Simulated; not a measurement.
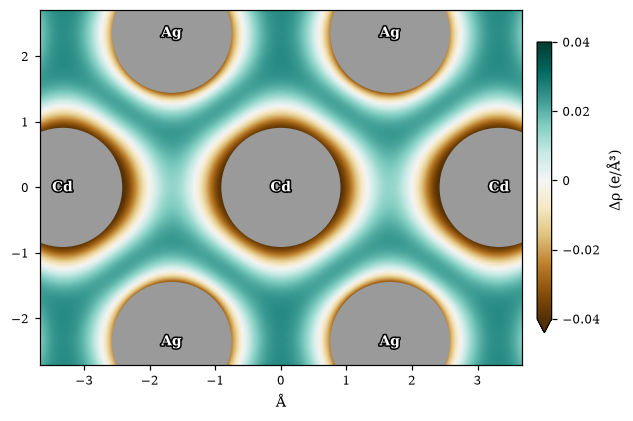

The picture shows: CdAg. Density of the crystal less the sum of free-atom densities: a map on the (101̄) plane of the conventional cell, with grey discs over the atomic cores. Cores are masked to 0.9 Å (Cd) and 0.9 Å (Ag).

Space group Pm-3m; the calculation finds a residual pressure of about 4 GPa at this fixed cell.

All numbers below come from an electronic-structure code, DFT PBE, scalar-relativistic, plane waves, PAW.

In a PAW calculation such maps are meaningful between the atoms, not at the nuclei.

Input file:

```
crystal:
  lattice:
    - [3.33, 0.0, 0.0]
    - [0.0, 3.33, 0.0]
    - [0.0, 0.0, 3.33]
  atoms:
    - { symbol: Cd, position: [0.5, 0.5, 0.5] }
    - { symbol: Ag, position: [0.0, 0.0, 0.0] }
basis:
  ecutwfc: 420
  fft_grid_basis: typed
kpoints:
  mp_grid: { grid: [10, 10, 10] }
hamiltonian:
  xc: pbe
  pseudopotentials: { kind: paw }
scf:
  occupations: { method: gaussian, width: 0.05 }
output:
  forces: true
  stress: true
  eigenvalues: true
  bader: true
  write_density: true
  volumetric_format: npy
  elf: true
```

Launched as:

```sh
dft run input.yaml --threads 1 --pin off --max-ram 2560MiB --backend cpu --events-out ev --progress --plain --runs-dir out
```

The picture shows the conventional cell (a = 3.33 Å, b = 3.33 Å, c = 3.33 Å, α = 90.00°, β = 90.00°, γ = 90.00°).

Where does charge go when the atoms form this crystal?

Ag–Cd (2.88 Å): Δρ is +0.02 e/Å³ at the midpoint.
Cd–Cd (3.33 Å): Δρ is +0.014 e/Å³ at the midpoint.
Ag–Ag (3.33 Å): Δρ is +0.03 e/Å³ at the midpoint.
Over the whole cell, outside the masked cores, the largest gain, 0.03 e/Å³, lies 1.7 Å from a silver nucleus and 2.1 Å from a cadmium one, and the largest loss lies at the edge of the masked core of Cd.
The rearranged charge, half the integral of |Δρ|, is about 0.20 e an atom.

Does the calculation give a gap?

It is metallic at this level of theory.

Timing: the run behind this (2 atoms in its input) took 15 s on one thread of Arm Neoverse N1, with a peak memory of 0.33 GiB. The host was shared, and the program was a development build.
